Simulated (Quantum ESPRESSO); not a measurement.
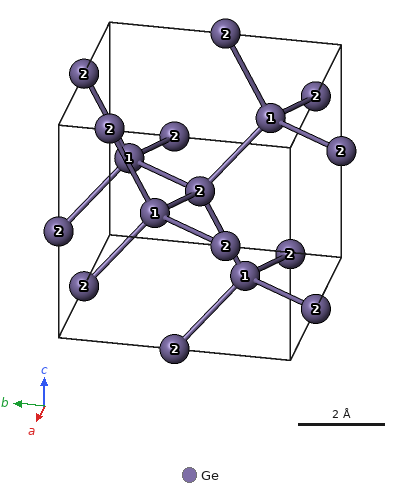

**Figure 1.** The structure as given in the input (ball-and-stick view of the cell 4 times as large as that of the calculation, set on its symmetry axes, seen at an oblique angle; atoms are numbered from 1 in the order of the input). Near neighbours in the crystal (not all of them lie inside the picture): Ge has 4 Ge at 2.40 Å.

Ge: single-point calculation

- system: Ge (2 atoms in the cell)
- method: Kohn-Sham DFT of a periodic cell, PBE, SSSP 1.3 efficiency PBE, no spin polarisation (Quantum ESPRESSO 7.5)

The structure derives from an entry of the Crystallography Open Database. The volume is scaled by 0.94.

The input
```
&CONTROL
  calculation = 'scf'
  prefix = 'pwscf'
  outdir = './tmp'
  pseudo_dir = './pseudo'
  tprnfor = .true.
  tstress = .true.
  disk_io = 'nowf'
/
&SYSTEM
  ibrav = 0
  nat = 2
  ntyp = 1
  ecutwfc = 55
  ecutrho = 440
  nbnd = 21
  occupations = 'smearing'
  smearing = 'fd'
  degauss = 0.00367493
/
&ELECTRONS
  conv_thr = 4d-10
  electron_maxstep = 120
  mixing_beta = 0.5
/
ATOMIC_SPECIES
Ge    72.6300 ge_pbe_v1.4.uspp.F.UPF
CELL_PARAMETERS angstrom
   0.0000000000    2.7711609388    2.7711609388
   2.7711609388    0.0000000000    2.7711609388
   2.7711609388    2.7711609388    0.0000000000
ATOMIC_POSITIONS crystal
Ge     0.7500000000    0.7500000000    0.7500000000
Ge     0.5000000000    0.5000000000    0.5000000000
K_POINTS automatic
8 8 8 0 0 0
```

Run on 1 thread of Intel Xeon (Granite Rapids), 192 GiB of memory available, shared host.

Run as:
```bash
OMP_NUM_THREADS=1 pw.x -in pw.in > pw.out
```

Output
```
This program is part of the open-source Quantum ESPRESSO suite
     for quantum simulation of materials; please cite
         "P. Giannozzi et al., J. Phys.:Condens. Matter 21 395502 (2009);
         "P. Giannozzi et al., J. Phys.:Condens. Matter 29 465901 (2017);
         "P. Giannozzi et al., J. Chem. Phys. 152 154105 (2020);
          URL
     in publications or presentations arising from this work. More details at

     Message from routine setup:
     using ibrav=0 with symmetry is DISCOURAGED, use correct ibrav instead

     Subspace diagonalization in iterative solution of the eigenvalue problem:
     a serial algorithm will be used

     G-vector sticks info
     --------------------
     sticks:   dense  smooth     PW     G-vecs:    dense   smooth      PW
     Sum        1663     847    253                44735    15905    2685

     Using Slab Decomposition

     bravais-lattice index     =            0
     lattice parameter (alat)  =       7.4059  a.u.
     unit-cell volume          =     287.2181 (a.u.)^3
     number of atoms/cell      =            2
     number of atomic types    =            1
     number of electrons       =        28.00
     number of Kohn-Sham states=           21
     kinetic-energy cutoff     =      55.0000  Ry
     charge density cutoff     =     440.0000  Ry
     scf convergence threshold =      4.0E-10
     mixing beta               =       0.5000
     number of iterations used =            8  plain     mixing
     Exchange-correlation=  SLA  PW   PBX  PBC
                           (   1   4   3   4   0   0   0)

     celldm(1)=   7.405862  celldm(2)=   0.000000  celldm(3)=   0.000000
     celldm(4)=   0.000000  celldm(5)=   0.000000  celldm(6)=   0.000000

     crystal axes: (cart. coord. in units of alat)
               a(1) = (   0.000000   0.707107   0.707107 )
               a(2) = (   0.707107   0.000000   0.707107 )
               a(3) = (   0.707107   0.707107   0.000000 )

     reciprocal axes: (cart. coord. in units 2 pi/alat)
               b(1) = ( -0.707107  0.707107  0.707107 )
               b(2) = (  0.707107 -0.707107  0.707107 )
               b(3) = (  0.707107  0.707107 -0.707107 )

     PseudoPot. # 1 for Ge read from file:
     ge_pbe_v1.4.uspp.F.UPF
     Pseudo is Ultrasoft + core correction, Zval = 14.0
     Generated by new atomic code, or converted to UPF format
     Using radial grid of  873 points,  6 beta functions with:
                l(1) =   0
                l(2) =   0
                l(3) =   1
                l(4) =   1
                l(5) =   2
                l(6) =   2
     Q(r) pseudized with  8 coefficients,  rinner =    1.400   1.400   1.400
                                                       1.400   1.400

     atomic species   valence    mass     pseudopotential
     Ge               14.00    72.63000     Ge( 1.00)

     48 Sym. Ops., with inversion, found (24 have fractional translation)

   Cartesian axes

     site n.     atom                  positions (alat units)
         1        Ge     tau(   1) = (   1.0606602   1.0606602   1.0606602  )
         2        Ge     tau(   2) = (   0.7071068   0.7071068   0.7071068  )

     number of k points=    29  Fermi-Dirac smearing, width (Ry)=  0.0037
                       cart. coord. in units 2pi/alat
        k(    1) = (   0.0000000   0.0000000   0.0000000), wk =   0.0039062
        k(    2) = (   0.0883883   0.0883883  -0.0883883), wk =   0.0312500
        k(    3) = (   0.1767767   0.1767767  -0.1767767), wk =   0.0312500
        k(    4) = (   0.2651650   0.2651650  -0.2651650), wk =   0.0312500
        k(    5) = (  -0.3535534  -0.3535534   0.3535534), wk =   0.0156250
        k(    6) = (   0.1767767   0.0000000   0.0000000), wk =   0.0234375
        k(    7) = (   0.2651650   0.0883883  -0.0883883), wk =   0.0937500
        k(    8) = (   0.3535534   0.1767767  -0.1767767), wk =   0.0937500
        k(    9) = (  -0.2651650  -0.4419417   0.4419417), wk =   0.0937500
        k(   10) = (  -0.1767767  -0.3535534   0.3535534), wk =   0.0937500
        k(   11) = (  -0.0883883  -0.2651650   0.2651650), wk =   0.0937500
        k(   12) = (   0.0000000  -0.1767767   0.1767767), wk =   0.0468750
        k(   13) = (   0.3535534   0.0000000   0.0000000), wk =   0.0234375
        k(   14) = (   0.4419417   0.0883883  -0.0883883), wk =   0.0937500
        k(   15) = (  -0.1767767  -0.5303301   0.5303301), wk =   0.0937500
        k(   16) = (  -0.0883883  -0.4419417   0.4419417), wk =   0.0937500
        k(   17) = (   0.0000000  -0.3535534   0.3535534), wk =   0.0468750
        k(   18) = (   0.5303301   0.0000000   0.0000000), wk =   0.0234375
        k(   19) = (  -0.0883883  -0.6187184   0.6187184), wk =   0.0937500
        k(   20) = (   0.0000000  -0.5303301   0.5303301), wk =   0.0468750
        k(   21) = (  -0.7071068   0.0000000   0.0000000), wk =   0.0117188
        k(   22) = (   0.3535534   0.1767767   0.0000000), wk =   0.0937500
        k(   23) = (  -0.2651650  -0.4419417   0.6187184), wk =   0.1875000
        k(   24) = (  -0.1767767  -0.3535534   0.5303301), wk =   0.0937500
        k(   25) = (  -0.1767767  -0.5303301   0.7071068), wk =   0.0937500
        k(   26) = (  -0.0883883  -0.4419417   0.6187184), wk =   0.1875000
        k(   27) = (   0.0000000  -0.3535534   0.5303301), wk =   0.0937500
        k(   28) = (  -0.7071068   0.1767767   0.0000000), wk =   0.0468750
        k(   29) = (  -0.7071068   0.3535534   0.0000000), wk =   0.0234375

     Dense  grid:    44735 G-vectors     FFT dimensions: (  60,  60,  60)

     Smooth grid:    15905 G-vectors     FFT dimensions: (  36,  36,  36)

     Check: negative core charge=   -0.000002

     Initial potential from superposition of free atoms

     starting charge      27.9983, renormalised to      28.0000
     Starting wfcs are   18 randomized atomic wfcs +    3 random wfcs

     Self-consistent Calculation

     iteration #  1     ecut=    55.00 Ry     beta= 0.50
     Davidson diagonalization with overlap
     ethr =  1.00E-02,  avg # of iterations =  4.5

     Threshold (ethr) on eigenvalues was too large:
     Diagonalizing with lowered threshold

     Davidson diagonalization with overlap
     ethr =  1.33E-04,  avg # of iterations =  2.4

     total energy              =    -427.29214458 Ry
     estimated scf accuracy    <       0.03769188 Ry

     iteration #  2     ecut=    55.00 Ry     beta= 0.50
     Davidson diagonalization with overlap
     ethr =  1.35E-04,  avg # of iterations =  1.0

     total energy              =    -427.29162430 Ry
     estimated scf accuracy    <       0.00719307 Ry

     iteration #  3     ecut=    55.00 Ry     beta= 0.50
     Davidson diagonalization with overlap
     ethr =  2.57E-05,  avg # of iterations =  1.5

     total energy              =    -427.29192082 Ry
     estimated scf accuracy    <       0.00006319 Ry

     iteration #  4     ecut=    55.00 Ry     beta= 0.50
     Davidson diagonalization with overlap
     ethr =  2.26E-07,  avg # of iterations =  4.0

     total energy              =    -427.29193351 Ry
     estimated scf accuracy    <       0.00000273 Ry

     iteration #  5     ecut=    55.00 Ry     beta= 0.50
     Davidson diagonalization with overlap
     ethr =  9.74E-09,  avg # of iterations =  2.1

     total energy              =    -427.29193439 Ry
     estimated scf accuracy    <       0.00000029 Ry

     iteration #  6     ecut=    55.00 Ry     beta= 0.50
     Davidson diagonalization with overlap
     ethr =  1.04E-09,  avg # of iterations =  1.9

     total energy              =    -427.29193440 Ry
     estimated scf accuracy    <       0.00000006 Ry

     iteration #  7     ecut=    55.00 Ry     beta= 0.50
     Davidson diagonalization with overlap
     ethr =  2.26E-10,  avg # of iterations =  2.0

     total energy              =    -427.29193442 Ry
     estimated scf accuracy    <          4.8E-10 Ry

     iteration #  8     ecut=    55.00 Ry     beta= 0.50
     Davidson diagonalization with overlap
     ethr =  1.71E-12,  avg # of iterations =  3.8

     End of self-consistent calculation

          k = 0.0000 0.0000 0.0000 (  1989 PWs)   bands (ev):

   -15.5929 -15.5929 -15.5929 -15.5524 -15.5524 -15.3053 -15.3053 -15.3053
   -15.2858 -15.2858  -3.9501   9.3115   9.3115   9.3115   9.9211  11.8849
    11.8849  11.8849  15.8872  18.9154  18.9154

          k = 0.0884 0.0884-0.0884 (  1989 PWs)   bands (ev):

   -15.6027 -15.6027 -15.5901 -15.5387 -15.5387 -15.3181 -15.3181 -15.3088
   -15.2752 -15.2752  -3.7482   7.0208   8.9470   8.9470  10.6415  12.3672
    12.3672  13.0140  16.8609  17.9595  17.9595

          k = 0.1768 0.1768-0.1768 (  1973 PWs)   bands (ev):

   -15.6144 -15.6144 -15.5831 -15.5184 -15.5184 -15.3335 -15.3335 -15.3172
   -15.2637 -15.2637  -3.1607   4.5002   8.3613   8.3613  10.1988  13.0190
    13.0190  15.3161  17.4463  17.7154  17.7154

          k = 0.2652 0.2652-0.2652 (  1976 PWs)   bands (ev):

   -15.6200 -15.6200 -15.5761 -15.5064 -15.5064 -15.3413 -15.3413 -15.3259
   -15.2577 -15.2577  -2.2920   2.4131   7.9501   7.9501   9.8222  13.1327
    13.1327  16.6453  18.0491  18.9940  18.9940

          k =-0.3536-0.3536 0.3536 (  2006 PWs)   bands (ev):

   -15.6212 -15.6212 -15.5731 -15.5033 -15.5033 -15.3428 -15.3428 -15.3295
   -15.2561 -15.2561  -1.7018   1.4091   7.8075   7.8075   9.6902  13.0791
    13.0791  16.4660  20.2892  20.8574  20.8574

          k = 0.1768 0.0000 0.0000 (  1989 PWs)   bands (ev):

   -15.6027 -15.5995 -15.5995 -15.5418 -15.5239 -15.3450 -15.2955 -15.2949
   -15.2949 -15.2692  -3.6800   7.0650   8.3595   8.3595  11.2021  11.9665
    13.1743  13.1743  16.7265  17.1691  19.1901

          k = 0.2652 0.0884-0.0884 (  1973 PWs)   bands (ev):

   -15.6182 -15.6090 -15.5900 -15.5251 -15.5003 -15.3692 -15.3159 -15.2978
   -15.2764 -15.2590  -3.2165   5.1240   7.7089   7.7588  11.2908  12.1760
    14.0437  14.3082  16.8236  18.5092  18.9697

          k = 0.3536 0.1768-0.1768 (  1976 PWs)   bands (ev):

   -15.6307 -15.6177 -15.5730 -15.5073 -15.4861 -15.3791 -15.3341 -15.3160
   -15.2626 -15.2467  -2.4175   3.0205   7.0043   7.4254  11.0891  12.7262
    14.1799  15.0406  18.3441  19.0182  19.8685

          k =-0.2652-0.4419 0.4419 (  1973 PWs)   bands (ev):

   -15.6357 -15.6238 -15.5584 -15.4937 -15.4892 -15.3691 -15.3500 -15.3342
   -15.2530 -15.2414  -1.6042   1.5744   6.5189   7.4264  10.8784  12.8953
    13.8584  16.6965  18.4058  20.5955  20.8378

          k =-0.1768-0.3536 0.3536 (  1980 PWs)   bands (ev):

   -15.6326 -15.6271 -15.5561 -15.5021 -15.4868 -15.3614 -15.3462 -15.3428
   -15.2482 -15.2463  -1.8297   1.9330   6.3562   7.7501  10.9156  13.1265
    13.5504  16.9430  18.4541  18.4872  20.5010

          k =-0.0884-0.2652 0.2652 (  1981 PWs)   bands (ev):

   -15.6253 -15.6221 -15.5691 -15.5156 -15.4942 -15.3594 -15.3424 -15.3163
   -15.2614 -15.2499  -2.7171   3.6884   6.5901   8.3192  11.1717  13.1578
    13.3701  15.2515  16.9589  18.4454  20.0582

          k = 0.0000-0.1768 0.1768 (  1971 PWs)   bands (ev):

   -15.6162 -15.6071 -15.5859 -15.5301 -15.5161 -15.3420 -15.3309 -15.2920
   -15.2840 -15.2591  -3.4158   5.7022   7.4269   8.9047  11.3154  12.4842
    12.6986  14.3390  16.8938  18.0475  18.0827

          k = 0.3536 0.0000 0.0000 (  1996 PWs)   bands (ev):

   -15.6139 -15.6139 -15.6023 -15.5117 -15.4700 -15.4076 -15.3232 -15.2719
   -15.2711 -15.2711  -2.8778   4.6133   7.1169   7.1169  10.2680  12.1947
    15.3914  15.3914  16.7397  19.8007  20.0163

          k = 0.4419 0.0884-0.0884 (  1983 PWs)   bands (ev):

   -15.6314 -15.6216 -15.5797 -15.4909 -15.4465 -15.4316 -15.3444 -15.3002
   -15.2576 -15.2465  -2.1758   3.1583   6.2496   6.7448  10.5460  12.0942
    15.3185  16.0208  19.1016  20.6633  20.8007

          k =-0.1768-0.5303 0.5303 (  1983 PWs)   bands (ev):

   -15.6463 -15.6282 -15.5507 -15.4706 -15.4481 -15.4262 -15.3678 -15.3318
   -15.2467 -15.2295  -1.2812   1.7422   5.3286   6.7316  10.7124  13.7292
    14.9285  15.7182  19.6928  20.9858  21.5723

          k =-0.0884-0.4419 0.4419 (  1981 PWs)   bands (ev):

   -15.6500 -15.6324 -15.5357 -15.4686 -15.4571 -15.4008 -15.3865 -15.3473
   -15.2410 -15.2261  -1.1003   1.5078   4.8713   7.0765  10.9617  14.5934
    15.1464  16.3781  17.2798  18.4704  21.4325

          k = 0.0000-0.3536 0.3536 (  1971 PWs)   bands (ev):

   -15.6405 -15.6321 -15.5423 -15.5002 -15.4669 -15.3825 -15.3612 -15.3431
   -15.2419 -15.2387  -1.9398   2.6557   5.1617   7.6959  11.3939  14.2439
    14.6481  14.8264  17.0259  19.1026  21.6813

          k = 0.5303 0.0000 0.0000 (  1988 PWs)   bands (ev):

   -15.6268 -15.6268 -15.5796 -15.4749 -15.4672 -15.4083 -15.3653 -15.3002
   -15.2487 -15.2487  -1.5718   2.2836   6.2957   6.2957   9.8042  10.8420
    17.7399  17.7399  19.1452  21.4000  22.2376

          k =-0.0884-0.6187 0.6187 (  1989 PWs)   bands (ev):

   -15.6403 -15.6310 -15.5489 -15.4933 -15.4429 -15.3906 -15.3885 -15.3327
   -15.2416 -15.2334  -0.6853   1.1705   5.4794   6.2030  10.1398  11.2510
    17.6189  17.9880  20.4073  21.4933  21.8748

          k = 0.0000-0.5303 0.5303 (  1954 PWs)   bands (ev):

   -15.6525 -15.6334 -15.5320 -15.4623 -15.4298 -15.4146 -15.4078 -15.3498
   -15.2387 -15.2217  -0.2988   0.8001   4.6439   6.4846  10.4248  13.5142
    16.9182  16.9918  17.8087  19.2819  23.5609

          k =-0.7071 0.0000 0.0000 (  1964 PWs)   bands (ev):

   -15.6318 -15.6318 -15.5353 -15.5353 -15.4158 -15.4158 -15.3485 -15.3485
   -15.2397 -15.2397   0.1806   0.1806   6.0134   6.0134   9.9772   9.9772
    19.3439  19.3439  21.5616  21.5616  22.4587

          k = 0.3536 0.1768 0.0000 (  1980 PWs)   bands (ev):

   -15.6269 -15.6232 -15.5742 -15.5095 -15.4752 -15.3949 -15.3312 -15.3099
   -15.2600 -15.2495  -2.6359   3.8904   6.2406   7.5806  11.7023  12.3969
    13.9869  15.0775  17.5991  19.7697  20.0237

          k =-0.2652-0.4419 0.6187 (  1982 PWs)   bands (ev):

   -15.6403 -15.6311 -15.5489 -15.4920 -15.4604 -15.4047 -15.3504 -15.3386
   -15.2453 -15.2367  -1.7697   2.3296   5.5285   7.0569  11.9289  12.8165
    14.3301  15.6783  18.9065  19.2842  21.1448

          k =-0.1768-0.3536 0.5303 (  1980 PWs)   bands (ev):

   -15.6464 -15.6326 -15.5376 -15.4791 -15.4623 -15.3984 -15.3706 -15.3470
   -15.2423 -15.2297  -1.1606   1.4290   5.3498   6.8215  11.8901  12.7135
    15.3352  16.5512  17.2612  20.4647  21.1583

          k =-0.1768-0.5303 0.7071 (  1987 PWs)   bands (ev):

   -15.6368 -15.6363 -15.5529 -15.4690 -15.4566 -15.4211 -15.3676 -15.3277
   -15.2389 -15.2389  -1.3852   2.0578   5.5474   6.1962  11.1938  11.9066
    15.1194  17.6268  19.9195  20.1570  22.5367

          k =-0.0884-0.4419 0.6187 (  1972 PWs)   bands (ev):

   -15.6504 -15.6391 -15.5227 -15.4580 -15.4472 -15.4172 -15.3938 -15.3563
   -15.2345 -15.2241  -0.5467   1.0861   4.8623   5.9890  11.6431  13.6918
    14.5592  16.7112  18.5183  21.3905  21.9924

          k = 0.0000-0.3536 0.5303 (  1980 PWs)   bands (ev):

   -15.6508 -15.6387 -15.5233 -15.4645 -15.4325 -15.4300 -15.3893 -15.3556
   -15.2351 -15.2245  -0.8942   1.4659   4.6996   6.3783  12.0760  13.9854
    14.4453  16.3781  17.8094  19.2625  23.1882

          k =-0.7071 0.1768 0.0000 (  1984 PWs)   bands (ev):

   -15.6413 -15.6413 -15.5122 -15.5122 -15.4180 -15.4180 -15.3679 -15.3679
   -15.2316 -15.2316   0.2378   0.2378   5.5025   5.5025  11.2468  11.2468
    17.2555  17.2555  20.8554  20.8554  22.6452

          k =-0.7071 0.3536 0.0000 (  1964 PWs)   bands (ev):

   -15.6488 -15.6488 -15.4842 -15.4842 -15.4258 -15.4258 -15.3874 -15.3874
   -15.2250 -15.2250   0.2987   0.2987   5.1041   5.1041  13.8834  13.8834
    14.0632  14.0632  20.8278  20.8278  22.7379

     the Fermi energy is     9.4867 ev

!    total energy              =    -427.29193442 Ry
     estimated scf accuracy    <          1.6E-10 Ry
     smearing contrib. (-TS)   =      -0.00001293 Ry
     internal energy E=F+TS    =    -427.29192149 Ry

     The total energy is F=E-TS. E is the sum of the following terms:
     one-electron contribution =    -271.53484261 Ry
     hartree contribution      =     162.56660742 Ry
     xc contribution           =    -116.70715004 Ry
     ewald contribution        =    -201.61653625 Ry

     convergence has been achieved in   8 iterations

     Forces acting on atoms (cartesian axes, Ry/au):

     atom    1 type  1   force =     0.00000000    0.00000000   -0.00000000
     atom    2 type  1   force =    -0.00000000   -0.00000000    0.00000000

     Total force =     0.000000     Total SCF correction =     0.000000

     Computing stress (Cartesian axis) and pressure

          total   stress  (Ry/bohr**3)                   (kbar)     P=       89.39
   0.00060764   0.00000000   0.00000000           89.39        0.00        0.00
   0.00000000   0.00060764   0.00000000            0.00       89.39        0.00
   0.00000000   0.00000000   0.00060764            0.00        0.00       89.39

=------------------------------------------------------------------------------=
   JOB DONE.
=------------------------------------------------------------------------------=
```

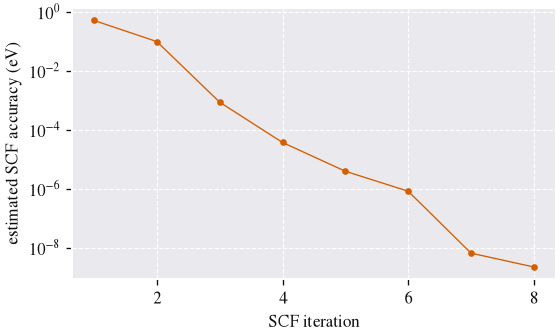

**Figure 2.** Convergence of the self-consistent field: estimated SCF accuracy against the iteration. The field takes 8 iterations in all.

Summary

| quantity | value |
| --- | --- |
| outcome | converged |
| space group (tolerance 0.01 Å) | Fd-3m (227) |
| electrons treated | 28 |
| free energy | −5813.6029 eV |
| Fermi energy | 9.487 eV |
| gap on the k-point mesh | 0.38 eV |
| pressure | 8.94 GPa |
| largest force (length of the vector) | under 0.001 eV/Å |
| wall time | 25 s |
| peak memory | 0.22 GiB |

The cell is under a pressure of 8.9 GPa at this level, so it is not at its volume of zero pressure.
